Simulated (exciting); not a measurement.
# InP: 7 runs along one coordinate

System: InP (F-43m, 2 atoms in the cell).
Method: Kohn-Sham DFT of a periodic cell, optB88 exchange with PBE correlation, all-electron LAPW+lo, shipped species files, no spin polarisation (exciting sodium).

The 7 runs differ only in the geometry, by an even scaling of the cell at fixed fractional positions. The structure derives from an entry of the Crystallography Open Database.

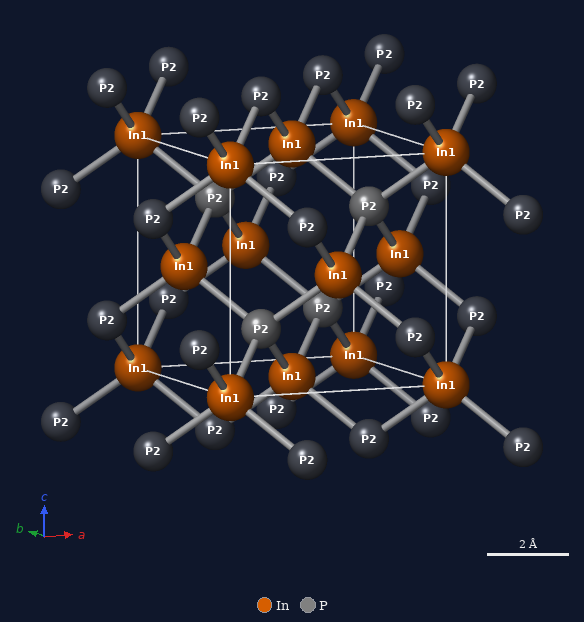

Figure 1. The structure of run 4 (ball-and-stick view of the cell 4 times as large as that of the calculation, set on its symmetry axes, seen slightly off an axis; neighbours outside the cell are drawn fainter; atoms are numbered from 1 in the order of the input).

### Input of run 4
```
<input>
  <title>InP</title>
  <structure speciespath="./" tshift="false" cartesian="true">
    <crystal scale="1">
      <basevect>0.000000000000 5.537842408216 5.537842408216</basevect>
      <basevect>5.537842408216 0.000000000000 5.537842408216</basevect>
      <basevect>5.537842408216 5.537842408216 0.000000000000</basevect>
    </crystal>
    <species speciesfile="In.xml" rmt="2.3">
      <atom coord="0.000000000000 0.000000000000 0.000000000000"/>
    </species>
    <species speciesfile="P.xml" rmt="2">
      <atom coord="8.306763612324 8.306763612324 8.306763612324"/>
    </species>
  </structure>
  <groundstate do="fromscratch" ngridk="5 5 5" rgkmax="7.8" gmaxvr="14" lmaxapw="10" lmaxmat="10" lmaxvr="8" stype="Methfessel-Paxton 1" swidth="0.00036749" nempty="10" ValenceRelativity="iora*" epsengy="1e-05" epspot="1e-05" maxscl="60" outputlevel="normal">
    <libxc exchange="XC_GGA_X_OPTB88_VDW" correlation="XC_GGA_C_PBE"/>
  </groundstate>
</input>
```

Command:
```bash
OMP_NUM_THREADS=1 exciting_smp
```

Lattice vectors (Å) and fractional positions of run 4:
```
   0.000000    2.930500    2.930500
   2.930500    0.000000    2.930500
   2.930500    2.930500    0.000000
In  0.000000  0.000000  0.000000
P   0.750000  0.750000  0.750000
```

Run 3 has the same physical settings and fractional positions; its lattice vectors (Å) are:
```
   0.000000    2.910832    2.910832
   2.910832    0.000000    2.910832
   2.910832    2.910832    0.000000
```

### Results, with one run withheld

| run | volume per atom (Å³) | free energy per atom, from the lowest run given (meV) | gap on the mesh (eV) |
| --- | --- | --- | --- |
| 1 | 23.657 | 41.14 | 0.97 |
| 2 | 24.160 | 23.50 | 0.86 |
| 3 | 24.663 | ? | ? |
| 4 | 25.167 | 3.28 | 0.64 |
| 5 | 25.670 | 0.00 | 0.54 |
| 6 | 26.173 | 1.50 | 0.43 |
| 7 | 26.677 | 6.30 | 0.33 |

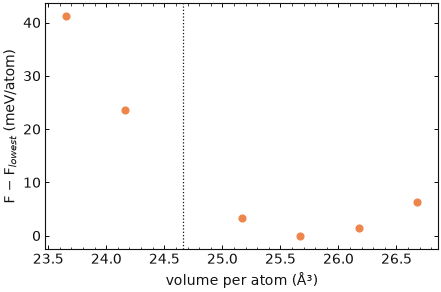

Figure 2. Free energy per atom of the runs given; the dotted line marks run 3.

Estimate the energy of run 3 from the others.

A cubic polynomial in V^(−2/3) (the Birch–Murnaghan form), fitted to the 6 runs given, misses them by at most 0.21 meV per atom. With x = V^(−2/3) − 0.11630 Å⁻², it reads F = 2.8038 + 3170.6 x + 9.0719e+05 x² − 5.7623e+06 x³ (meV per atom). At run 3 it gives 10.94 meV per atom, and the run itself gives 10.89. The fit has its minimum at 25.783 Å³ per atom, where V d²F/dV² gives 67.9 GPa: the bulk modulus at this level, since symmetry fixes the shape and the positions. The gap on the mesh goes, without turning, from 0.97 eV in run 1 to 0.33 eV in run 7; run 3 has 0.75 eV. These are gaps of this functional on this mesh, which can miss the band edges; they aren't the measured gap.

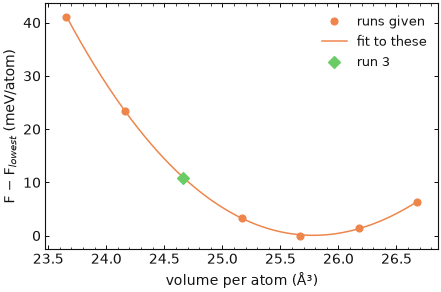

Figure 3. The fit and the withheld run.

### Some lines of the output (run 3)
```
[...]
 Absolute change in total energy   (target) :  0.991903E-03  ( 0.100000E-04)
 Total energy                               :     -6224.38762480
 Fermi energy                               :         0.18961736
 Estimated fundamental gap                  :         0.02764473
 Absolute change in total energy   (target) :  0.337697E-03  ( 0.100000E-04)
 Total energy                               :     -6224.38761453
 Fermi energy                               :         0.18961735
 Estimated fundamental gap                  :         0.02764469
 Absolute change in total energy   (target) :  0.102676E-04  ( 0.100000E-04)
 Total energy                               :     -6224.38760877
 Absolute change in total energy   (target) :  0.575411E-05  ( 0.100000E-04)
 Total energy                               :     -6224.38760916
 Absolute change in total energy   (target) :  0.390135E-06  ( 0.100000E-04)
 Total energy                               :     -6224.38760857
```

Time and hardware: 7 timed runs behind this (inputs of 2 atoms) took 46 to 53 s of wall time each (median 49 s), on one thread of Arm Neoverse V1. The hosts were shared, so the times are rough.
